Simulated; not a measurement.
**NiTe: a line through a two-coordinate scan**

Aim: follow the energy of NiTe (P6_3/mmc, No. 194; 4 atoms in the cell) along one coordinate, c/a of the conventional cell, with the other held at volume per atom = 17.68 Å³.

Method: DFT LDA, scalar-relativistic, plane waves, PAW.

15 further runs of the same task are left out: 15 set aside as unsound or not needed.

### Step 1. The system as given

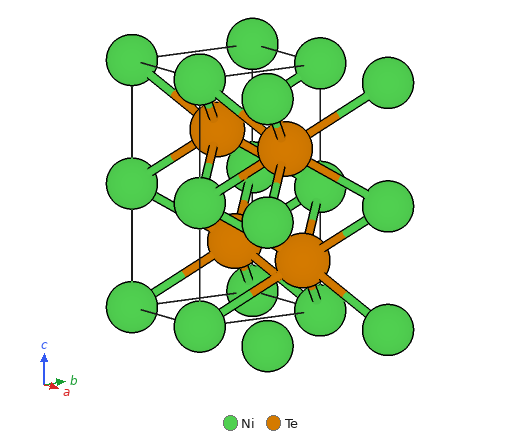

Start, viewed slightly off an axis; nickel green, tellurium orange. 2×1×1 cells are drawn. Atoms on the faces are drawn again on the opposite ones.

Structure file:

```
CELL_PARAMETERS angstrom
3.93697 0.00000 0.00000
-1.96848 3.40952 0.00000
0.00000 0.00000 5.13130
ATOMIC_POSITIONS crystal
Ni 0.00000 0.00000 0.00000
Ni 0.00000 0.00000 0.50000
Te 0.33333 0.66667 0.25000
Te 0.66667 0.33333 0.75000
```

It is the result of an earlier relaxation at this level (volume 17.22 Å³/atom; gap on the mesh: none (metal)).

### Step 2. What is varied

The energy is mapped over volume and the cell's shape.

First coordinate, volume per atom: 7 values from 15.84 to 18.60 Å³. Second coordinate, c/a of the conventional cell: 7 values from 1.155 to 1.470.

Nothing else is relaxed (symmetry fixes all fractional coordinates). Energies count from the relaxed crystal. Points are written as (first, second).

### Step 3. Point (17.68 Å³, 1.203)

The input, input.yaml:

```yaml
crystal:
  lattice:
    - [4.0795279676, 0.0, 0.0]
    - [-2.0397639838, 3.5329748554, 0.0]
    - [0.0, 0.0, 4.9064482867]
  atoms:
    - { symbol: Ni, position: [0.0, 0.0, 0.0] }
    - { symbol: Ni, position: [0.0, 0.0, 0.5] }
    - { symbol: Te, position: [0.3333333333, 0.6666666667, 0.25] }
    - { symbol: Te, position: [0.6666666667, 0.3333333333, 0.75] }
basis:
  ecutwfc: 520.0
kpoints:
  mp_grid: { grid: [15, 15, 10] }
hamiltonian:
  xc: lda
  pseudopotentials: { kind: paw }
scf:
  occupations: { method: gaussian, width: 0.15 }
output:
  forces: true
  stress: true
  eigenvalues: true
```

Started as:

```
$ dft run input.yaml --threads 4 --pin off --max-ram 8192MiB --backend cpu --events-out ev --progress --plain --runs-dir out
```

Standard output, shortened:

```text
Warning: RAYON_NUM_THREADS=4 ignored (pool sized by the plan → 4); use --threads N
[...]
Pseudopotentials: kind: paw
Pseudopotential: Ni, paw, valence charge 18, recommended cutoff 420 eV (normal), Ni.paw
Pseudopotential: Te, paw, valence charge 16, recommended cutoff 420 eV (normal), Te.paw
Functional definition: SPW92
[...]
Crystal: 4 atoms, lattice volume = 70.716 Å³
Basis set: ecut = 520 eV, 1885 PW (Γ)
Bands: 41, of which v1, the nominal top of the filled ones, is band 34 counted from 1 (33 counted from 0)
Symmetry: 24 space group operations
Space group: P63/mmc (ITA 194), of the structure as read, at distance tolerance 4.1e-5 Å
k-points: 162 of 2250
[...]
SCF iter   1: F=—  HF=-25201.988478 eV  |F-HF|=—  |Δ(HF+E_count)|=         —  Δρ=1.37e-2  dr2=5.49e-2  ethr=1.77e-3  ⟨swp⟩=6.4  Hψ=25716  notcnv=0
[...]
SCF iter   8: F=-25201.974774 eV  HF=-25201.974774 eV  |F-HF|=3.78e-9  |Δ(HF+E_count)|=   4.20e-8  Δρ=3.77e-6  dr2=4.16e-9  ethr=1.47e-10  ⟨swp⟩=3.4  Hψ=26027  notcnv=0
[...]
SCF converged after 8 iterations
Free energy (F): -25201.974774 eV
[...]
E sigma→0 (E₀):  -25201.958523 eV
Entropy (-TS):   -0.032503 eV (-8.126 meV/atom)
Fermi energy:    15.139571 eV
[...]
--- Forces (eV/Å), atoms counted from 1 ---
  atom   1  Ni     0.00000000    -0.00000000    -0.00000000
  atom   2  Ni     0.00000000    -0.00000000     0.00000000
  atom   3  Te     0.00000000    -0.00000000     0.00000000
  atom   4  Te    -0.00000000     0.00000000     0.00000000
[...]
--- Stress (GPa, compression-positive) ---
       -6.002330      -0.000000      -0.000000
       -0.000000      -6.002330      -0.000000
       -0.000000      -0.000000       2.768971
  P = ⅓ Tr σ = -3.0786 GPa (-30.786 kbar)
--- Band table (eV; the first three rows and the last of 162) ---
[...]
```

Run time: 21 s. Hardware: 4 threads of Arm Neoverse N1, shared host; peak memory 0.71 GiB.

On the map this point reads 30 meV/atom.

### Step 4. Changing settings: hubbard.sites [{species: Ni, l: d, u_eff: 4.0}], hubbard.double_counting amf, dispersion d3bjatm, ecutwfc left out

Edit input.yaml of step 3 so:

```diff
@@ -10,4 +10,2 @@
     - { symbol: Te, position: [0.6666666667, 0.3333333333, 0.75] }
-basis:
-  ecutwfc: 520.0
 kpoints:
@@ -17,2 +15,4 @@
   pseudopotentials: { kind: paw }
+  hubbard: { sites: [{ species: Ni, l: d, u_eff: 4.0 }], double_counting: amf }
+  dispersion: d3bjatm
 scf:
@@ -21,3 +21,3 @@
   forces: true
+  eigenvalues: true
   stress: true
-  eigenvalues: true
```

Started as:

```
$ dft run input.yaml --threads 4 --pin off --max-ram 8192MiB --backend cpu --events-out ev --progress --plain --runs-dir out
```

Standard output, shortened:

```text
Warning: the engine holds no damping parameters fitted to this dispersion correction and functional, so the run takes those fitted to pbe (hamiltonian.dispersion, under Limitations)
Warning: RAYON_NUM_THREADS=4 ignored (pool sized by the plan → 4); use --threads N
Ni: projections on atomic orbitals take those of the free atom [Ne] 3s2 3p6 3d8 4s2, of charge +0.00 (hamiltonian.pseudopotentials.projection_atoms); the dataset's partial waves leave at most 1.6e-6 of an orbital's norm unspanned inside its sphere
Te: projections on atomic orbitals take those of the free atom [Kr] 4d10 5s2 5p4, of charge +0.00 (hamiltonian.pseudopotentials.projection_atoms); the dataset's partial waves leave at most 7.8e-6 of an orbital's norm unspanned inside its sphere
[...]
[... 4 set-up lines as earlier in the session ...]
[...]
SCF iter   1: F=—  HF=-25210.387603 eV  |F-HF|=—  |Δ(HF+E_count)|=         —  Δρ=2.34e-1  dr2=3.84e1  ethr=3.10e-3  ⟨swp⟩=6.2  Hψ=23663  notcnv=0  defer=1
[...]
SCF iter  12: F=-25204.051610 eV  HF=-25204.051610 eV  |F-HF|=6.93e-9  |Δ(HF+E_count)|=   7.27e-8  Δρ=4.16e-6  dr2=1.16e-8  ethr=1.47e-10  ⟨swp⟩=11.2  Hψ=31964  notcnv=0
[...]
SCF converged after 12 iterations
Free energy (F): -25204.051610 eV
[...]
E sigma→0 (E₀):  -25204.036579 eV
Entropy (-TS):   -0.030062 eV (-7.516 meV/atom)
Fermi energy:    15.202230 eV
[...]
DFT+U double counting: amf (around mean field; hamiltonian.hubbard.double_counting)
--- Forces (eV/Å), atoms counted from 1 ---
  atom   1  Ni    -0.00000000     0.00000000    -0.00000000
  atom   2  Ni     0.00000000    -0.00000000     0.00000000
  atom   3  Te     0.00000000    -0.00000000     0.00000000
  atom   4  Te    -0.00000000     0.00000000     0.00000000
[...]
--- Stress (GPa, compression-positive) ---
       -9.516276      -0.000000      -0.000000
       -0.000000      -9.516276      -0.000000
       -0.000000      -0.000000       0.202963
  P = ⅓ Tr σ = -6.2765 GPa (-62.765 kbar)
--- Band table (eV; the first three rows and the last of 162) ---
[...]
Occupation matrices written to <dir>
```

Wall time 22 s (4 threads of Arm Neoverse N1, shared host); peak memory 0.88 GiB.

| run | ending | energy change | pressure (GPa) | gap (eV) | force (eV/Å) | cycles | time |
| --- | --- | --- | --- | --- | --- | --- | --- |
| step 3 | converged | 0 | -3.1 | 0.00 | 0.00 | 8 | 21 s |
| variant | converged | -519.2 meV/atom (U changed: no physical gain or loss) (offset of the dispersion model) | -6.3 | 0.00 | 0.00 | 12 | 22 s |

Changing the Hubbard U, dispersion term and cutoff moves the energy by -519.2 meV/atom, and the pressure goes from -3.1 to -6.3 GPa. The U term adds an energy of its own, so the shift says nothing about which run is better.

### Step 5. Grid point (17.68 Å³, 1.252)

Edit input.yaml of step 3 so:

```diff
@@ -2,5 +2,5 @@
   lattice:
-    - [4.0795279676, 0.0, 0.0]
-    - [-2.0397639838, 3.5329748554, 0.0]
-    - [0.0, 0.0, 4.9064482867]
+    - [4.0252628231, 0.0, 0.0]
+    - [-2.0126314116, 3.4859798617, 0.0]
+    - [0.0, 0.0, 5.0396290545]
   atoms:
```

Started as:

```
$ dft run input.yaml --threads 4 --pin off --max-ram 8192MiB --backend cpu --events-out ev --progress --plain --runs-dir out
```

Standard output, shortened:

```text
[...]
SCF converged after 8 iterations
Free energy (F): -25202.051619 eV
[...]
E sigma→0 (E₀):  -25202.036469 eV
Entropy (-TS):   -0.030299 eV (-7.575 meV/atom)
Fermi energy:    15.156035 eV
[...]
--- Forces (eV/Å), atoms counted from 1 ---
  atom   1  Ni    -0.00000000     0.00000000     0.00000000
  atom   2  Ni     0.00000000     0.00000000     0.00000000
  atom   3  Te    -0.00000000     0.00000000    -0.00000000
  atom   4  Te     0.00000000    -0.00000000     0.00000000
[...]
--- Stress (GPa, compression-positive) ---
       -4.647314       0.000000      -0.000000
        0.000000      -4.647314      -0.000000
       -0.000000      -0.000000      -0.351530
  P = ⅓ Tr σ = -3.2154 GPa (-32.154 kbar)
--- Band table (eV; the first three rows and the last of 162) ---
[...]
```

Wall time 23 s (4 threads of Arm Neoverse N1, shared host); peak memory 0.71 GiB.

Energy on the map's scale: 11 meV/atom.

### Step 6. Point (17.68 Å³, 1.303)

Edit input.yaml of step 5 so:

```diff
@@ -2,5 +2,5 @@
   lattice:
-    - [4.0252628231, 0.0, 0.0]
-    - [-2.0126314116, 3.4859798617, 0.0]
-    - [0.0, 0.0, 5.0396290545]
+    - [3.971677982, 0.0, 0.0]
+    - [-1.985838991, 3.439574028, 0.0]
+    - [0.0, 0.0, 5.1765331187]
   atoms:
```

Started as:

```
$ dft run input.yaml --threads 4 --pin off --max-ram 8192MiB --backend cpu --events-out ev --progress --plain --runs-dir out
```

Standard output, shortened:

```text
[...]
SCF converged after 8 iterations
Free energy (F): -25202.077584 eV
[...]
E sigma→0 (E₀):  -25202.063350 eV
Entropy (-TS):   -0.028469 eV (-7.117 meV/atom)
Fermi energy:    15.172165 eV
[...]
--- Forces (eV/Å), atoms counted from 1 ---
  atom   1  Ni    -0.00000000    -0.00000000    -0.00000000
  atom   2  Ni    -0.00000000    -0.00000000     0.00000000
  atom   3  Te     0.00000000     0.00000000     0.00000000
  atom   4  Te    -0.00000000    -0.00000000     0.00000000
[...]
--- Stress (GPa, compression-positive) ---
       -3.177552      -0.000000       0.000000
       -0.000000      -3.177552      -0.000000
        0.000000      -0.000000      -3.035189
  P = ⅓ Tr σ = -3.1301 GPa (-31.301 kbar)
--- Band table (eV; the first three rows and the last of 162) ---
[...]
```

Wall time 23 s (4 threads of Arm Neoverse N1, shared host); peak memory 0.71 GiB.

On the map this point reads 4.5 meV/atom.

### Step 7. The run at (17.68 Å³, 1.357)

Edit input.yaml of step 6 so:

```diff
@@ -2,5 +2,5 @@
   lattice:
-    - [3.971677982, 0.0, 0.0]
-    - [-1.985838991, 3.439574028, 0.0]
-    - [0.0, 0.0, 5.1765331187]
+    - [3.9188358603, 0.0, 0.0]
+    - [-1.9594179302, 3.3938114082, 0.0]
+    - [0.0, 0.0, 5.3170764952]
   atoms:
```

Started as:

```
$ dft run input.yaml --threads 4 --pin off --max-ram 8192MiB --backend cpu --events-out ev --progress --plain --runs-dir out
```

Standard output, shortened:

```text
Warning: RAYON_NUM_THREADS=4 ignored (pool sized by the plan → 4); use --threads N
[...]
[... 4 set-up lines as earlier in the session ...]
[...]
Crystal: 4 atoms, lattice volume = 70.716 Å³
Basis set: ecut = 520 eV, 1921 PW (Γ)
Bands: 41, of which v1, the nominal top of the filled ones, is band 34 counted from 1 (33 counted from 0)
[... 2 set-up lines as earlier in the session ...]
k-points: 162 of 2250
[...]
SCF iter   1: F=—  HF=-25202.071939 eV  |F-HF|=—  |Δ(HF+E_count)|=         —  Δρ=1.52e-2  dr2=7.39e-2  ethr=1.77e-3  ⟨swp⟩=6.6  Hψ=26299  notcnv=0
[...]
SCF iter   8: F=-25202.056434 eV  HF=-25202.056434 eV  |F-HF|=3.91e-9  |Δ(HF+E_count)|=   1.92e-8  Δρ=4.41e-6  dr2=1.65e-8  ethr=1.47e-10  ⟨swp⟩=4.0  Hψ=23840  notcnv=0
[...]
SCF converged after 8 iterations
Free energy (F): -25202.056434 eV
[...]
E sigma→0 (E₀):  -25202.042504 eV
Entropy (-TS):   -0.027859 eV (-6.965 meV/atom)
Fermi energy:    15.186081 eV
[...]
--- Forces (eV/Å), atoms counted from 1 ---
  atom   1  Ni     0.00000000     0.00000000     0.00000000
  atom   2  Ni     0.00000000     0.00000000     0.00000000
  atom   3  Te    -0.00000000     0.00000000    -0.00000000
  atom   4  Te     0.00000000     0.00000000     0.00000000
[...]
--- Stress (GPa, compression-positive) ---
       -1.649910      -0.000000      -0.000000
       -0.000000      -1.649910      -0.000000
       -0.000000      -0.000000      -5.296531
  P = ⅓ Tr σ = -2.8655 GPa (-28.655 kbar)
--- Band table (eV; the first three rows and the last of 162) ---
[...]
```

It took 20 s on 4 threads of Arm Neoverse N1, shared host; peak memory 0.71 GiB.

Energy on the map's scale: 10 meV/atom.

### Step 8. Point (17.68 Å³, 1.413)

Edit input.yaml of step 7 so:

```diff
@@ -2,5 +2,5 @@
   lattice:
-    - [3.9188358603, 0.0, 0.0]
-    - [-1.9594179302, 3.3938114082, 0.0]
-    - [0.0, 0.0, 5.3170764952]
+    - [3.8666322271, 0.0, 0.0]
+    - [-1.9333161136, 3.3486017357, 0.0]
+    - [0.0, 0.0, 5.4616180207]
   atoms:
```

Started as:

```
$ dft run input.yaml --threads 4 --pin off --max-ram 8192MiB --backend cpu --events-out ev --progress --plain --runs-dir out
```

Standard output, shortened:

```text
Warning: RAYON_NUM_THREADS=4 ignored (pool sized by the plan → 4); use --threads N
[...]
[... 4 set-up lines as earlier in the session ...]
[...]
Crystal: 4 atoms, lattice volume = 70.716 Å³
Basis set: ecut = 520 eV, 1911 PW (Γ)
Bands: 41, of which v1, the nominal top of the filled ones, is band 34 counted from 1 (33 counted from 0)
[... 2 set-up lines as earlier in the session ...]
k-points: 162 of 2250
[...]
SCF iter   1: F=—  HF=-25202.008983 eV  |F-HF|=—  |Δ(HF+E_count)|=         —  Δρ=1.55e-2  dr2=7.72e-2  ethr=1.77e-3  ⟨swp⟩=6.5  Hψ=26185  notcnv=0
[...]
SCF iter   8: F=-25201.993155 eV  HF=-25201.993155 eV  |F-HF|=6.32e-9  |Δ(HF+E_count)|=   1.02e-8  Δρ=4.81e-6  dr2=1.92e-8  ethr=1.47e-10  ⟨swp⟩=4.0  Hψ=23823  notcnv=0
[...]
SCF converged after 8 iterations
Free energy (F): -25201.993155 eV
[...]
E sigma→0 (E₀):  -25201.979200 eV
Entropy (-TS):   -0.027910 eV (-6.977 meV/atom)
Fermi energy:    15.195859 eV
[...]
--- Forces (eV/Å), atoms counted from 1 ---
  atom   1  Ni    -0.00000000    -0.00000000    -0.00000000
  atom   2  Ni     0.00000000    -0.00000000     0.00000000
  atom   3  Te     0.00000000     0.00000000     0.00000000
  atom   4  Te    -0.00000000    -0.00000000     0.00000000
[...]
--- Stress (GPa, compression-positive) ---
       -0.161125       0.000000       0.000000
        0.000000      -0.161125       0.000000
        0.000000       0.000000      -7.119123
  P = ⅓ Tr σ = -2.4805 GPa (-24.805 kbar)
--- Band table (eV; the first three rows and the last of 162) ---
[...]
```

Wall time 20 s (4 threads of Arm Neoverse N1, shared host); peak memory 0.71 GiB.

Energy on the map's scale: 26 meV/atom.

### Step 9. Point (17.68 Å³, 1.470)

Edit input.yaml of step 8 so:

```diff
@@ -2,5 +2,5 @@
   lattice:
-    - [3.8666322271, 0.0, 0.0]
-    - [-1.9333161136, 3.3486017357, 0.0]
-    - [0.0, 0.0, 5.4616180207]
+    - [3.8151989257, 0.0, 0.0]
+    - [-1.9075994629, 3.3040591901, 0.0]
+    - [0.0, 0.0, 5.6098685003]
   atoms:
```

Started as:

```
$ dft run input.yaml --threads 4 --pin off --max-ram 8192MiB --backend cpu --events-out ev --progress --plain --runs-dir out
```

Standard output, shortened:

```text
Warning: RAYON_NUM_THREADS=4 ignored (pool sized by the plan → 4); use --threads N
[...]
[... 4 set-up lines as earlier in the session ...]
[...]
Crystal: 4 atoms, lattice volume = 70.716 Å³
Basis set: ecut = 520 eV, 1911 PW (Γ)
Bands: 41, of which v1, the nominal top of the filled ones, is band 34 counted from 1 (33 counted from 0)
[... 2 set-up lines as earlier in the session ...]
k-points: 162 of 2250
[...]
SCF iter   1: F=—  HF=-25201.909877 eV  |F-HF|=—  |Δ(HF+E_count)|=         —  Δρ=1.53e-2  dr2=7.47e-2  ethr=1.77e-3  ⟨swp⟩=6.5  Hψ=26119  notcnv=0
[...]
SCF iter   8: F=-25201.894119 eV  HF=-25201.894119 eV  |F-HF|=7.37e-9  |Δ(HF+E_count)|=   3.31e-9  Δρ=4.80e-6  dr2=1.93e-8  ethr=1.47e-10  ⟨swp⟩=4.0  Hψ=23834  notcnv=0
[...]
SCF converged after 8 iterations
Free energy (F): -25201.894119 eV
[...]
E sigma→0 (E₀):  -25201.879587 eV
Entropy (-TS):   -0.029065 eV (-7.266 meV/atom)
Fermi energy:    15.199373 eV
[...]
--- Forces (eV/Å), atoms counted from 1 ---
  atom   1  Ni     0.00000000     0.00000000    -0.00000000
  atom   2  Ni     0.00000000    -0.00000000     0.00000000
  atom   3  Te     0.00000000    -0.00000000     0.00000000
  atom   4  Te    -0.00000000     0.00000000     0.00000000
[...]
--- Stress (GPa, compression-positive) ---
        1.213182       0.000000       0.000000
        0.000000       1.213182       0.000000
        0.000000       0.000000      -8.474199
  P = ⅓ Tr σ = -2.0159 GPa (-20.159 kbar)
--- Band table (eV; the first three rows and the last of 162) ---
[...]
```

Wall time 21 s (4 threads of Arm Neoverse N1, shared host); peak memory 0.71 GiB.

That is 50 meV/atom from the zero.

### Step 10. Results

| c/a of the conventional cell | step | energy (meV/atom) | slope (meV/atom per unit) | pressure (GPa) |
| --- | --- | --- | --- | --- |
| 1.155 | – | 63 | −874 | −2.70 |
| 1.203 | 3 | 30 | −536 | −3.08 |
| 1.252 | 5 | 11 | −252 | −3.21 |
| 1.303 | 6 | 4.5 | −8 | −3.13 |
| 1.357 | 7 | 10 | 198 | −2.87 |
| 1.413 | 8 | 26 | 362 | −2.48 |
| 1.470 | 9 | 50 | 485 | −2.02 |

Energies count from the relaxed crystal. Rows without a step come from runs not printed here or follow by symmetry. Slopes come from the forces (and the stress, where the cell changes), not from differences of energies.

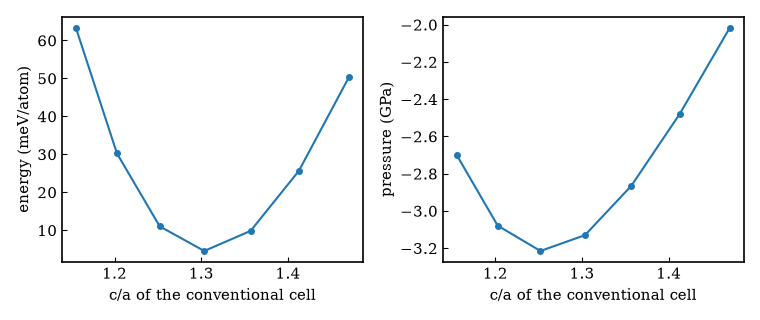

Energy and pressure along the line.

| run | outcome |
| --- | --- |
| step 4, run with hubbard.sites [{species: Ni, l: d, u_eff: 4.0}], hubbard.double_counting amf, dispersion d3bjatm, ecutwfc left out (against step 3) | -519.2 meV/atom; the pressure goes from -3.1 to -6.3 GPa |

In words: The lowest point of the line is at 1.303, 4.5 meV/atom from the zero. A fit to energies and slopes at the lowest point and its two neighbours puts the minimum at 1.3052, with a curvature of about 4300 meV/atom per (unit)². The highest point computed, at 1.155, lies 59 meV/atom above the lowest. This is one cut through a surface in two coordinates; the map's lowest point lies off it. Spin-orbit coupling is left out for Te. Spin polarisation is off in the runs that give these values; a magnetic solution could lie lower.
